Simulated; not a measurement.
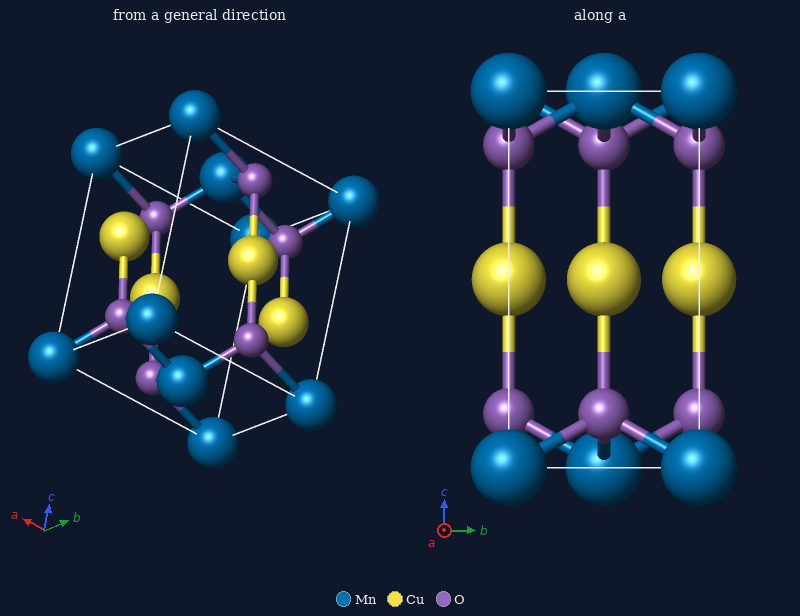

The figure gives a ball-and-stick picture of the atoms, viewed from a general direction and along the a axis. The frame is the conventional unit cell; atoms at its boundary are shown with their periodic copies.

Unit-cell dimensions: a = 5.53 Å, b = 2.88 Å, c = 5.90 Å, α = 90.00°, β = 104.60°, γ = 90.00°.

Treated as bonds: Cu–O up to 2.57 Å, Mn–O up to 2.26 Å (cut-off distances).

**Determine the stoichiometry.**

MnCuO2. The cell holds 2 Mn, 2 Cu, 4 O, counting shared atoms by their share.

**What kind of lattice is this?**

Base-centred monoclinic.

**Identify the space group.**

C2/m (No. 12), with Mn on 2a, Cu on 2d and O on 4i.

Origin of the cell: an entry, possibly a prediction, of the Crystallography Open Database. Earlier steps of the study may have refined or changed the cell and positions. A calculation with the program used it as input.

At this level of theory the cell isn't at rest (compressed, at 21 GPa and force components up to 5.6 eV/Å), so its distances can differ from those at equilibrium, the more so the softer the solid.

The PBE single point behind this (4 atoms in its input) took 2.4 min of wall time on one thread of Arm Neoverse V2, with a peak memory of 1.1 GiB. The command was `dft run input.yaml --threads 1 --pin off --max-ram 2560MiB --backend cpu --events-out ev --progress --plain --runs-dir out`. The host was shared with other jobs. The program was a development build.
